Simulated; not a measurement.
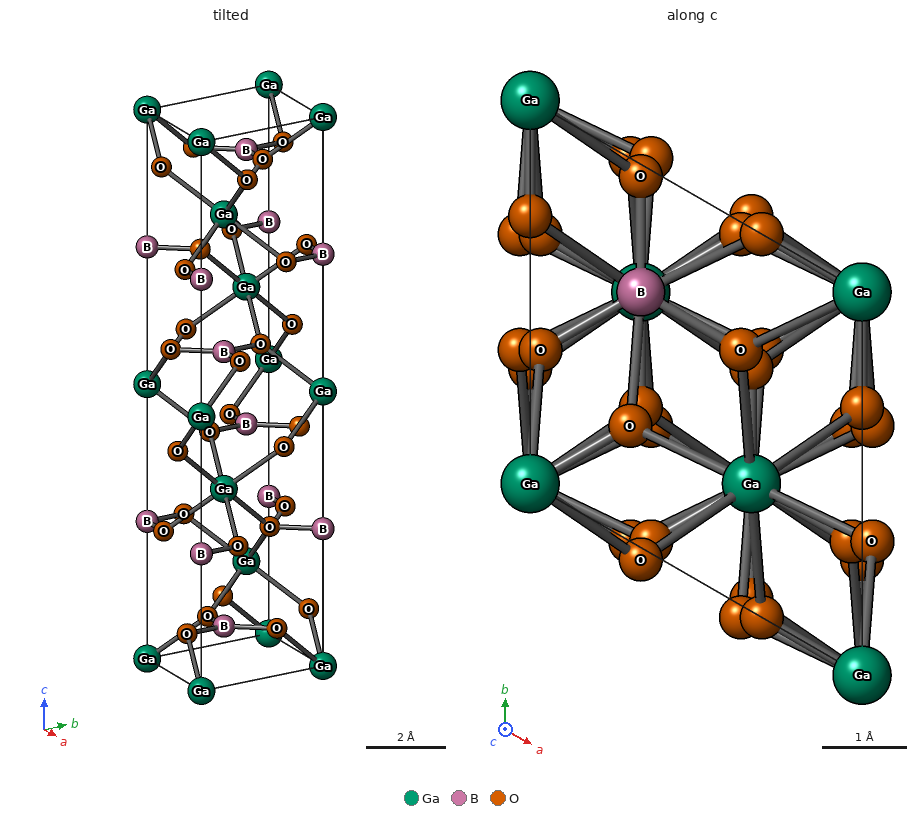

View slightly off an axis and along the c axis, drawn as a ball-and-stick model. Thin lines show the conventional unit cell, with boundary atoms drawn in all their periodic places. Cell: a = 4.58 Å, b = 4.58 Å, c = 14.21 Å, α = 90.00°, β = 90.00°, γ = 120.00°.

The picture shows a measured structure from the Crystallography Open Database, scaled to 100.7 % of the listed volume; the geometry isn't optimised. It went into a calculation with the program.

Q: Describe the arrangement of the atoms.

A: The compound is GaBO3. Space group R-3c (No. 167), lattice rhombohedral (trigonal R). Cell content 6 Ga, 6 B, 18 O; Z = 6. Ga bonds to six O in an octahedral arrangement at about 2.0 Å. Around each B lie three O in a trigonal planar arrangement at about 1.4 Å. O is surrounded by two Ga and one B in a distorted trigonal planar arrangement (about 2.0 Å to Ga, 1.4 Å to B). The bonds build a three-dimensional framework.

Setup: unnamed code, DFT, PAW plane waves, r2SCAN; plane-wave cutoff 500 eV, k-points about 0.24 Å⁻¹ apart, Fermi-Dirac smearing of 0.1 eV, no spin polarisation.

Q: Is the electronic structure metallic or gapped?

A: An insulator at this level, with a gap of 5.01 eV on the k-mesh.

Q: What charge does Bader's analysis assign to each element?

A: Ga +2.07 e; B +2.43 e; O -1.50 e.

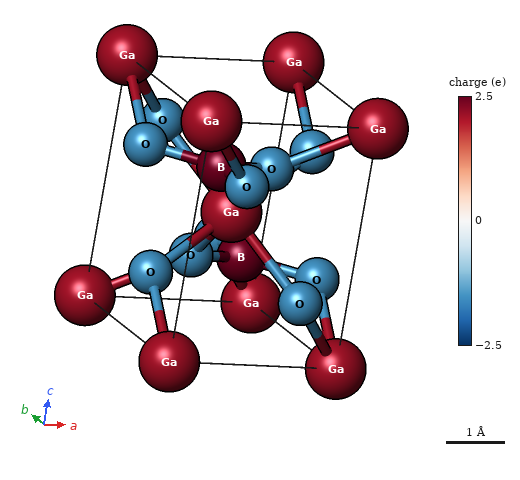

The atoms coloured by those charges. The run's cell of 10 atoms is drawn, so axes and origin can differ from the first picture.

Q: Are forces and stress small enough to call this relaxed?

A: No. The largest force is 0.26 eV/Å, on O. The pressure is -1.3 GPa, so the cell would contract. The stress isn't hydrostatic: its largest component is 1.8 GPa.

Timing: the run behind this (10 atoms in its input) took 91 s on one thread (processor not recorded). The program was a development build.
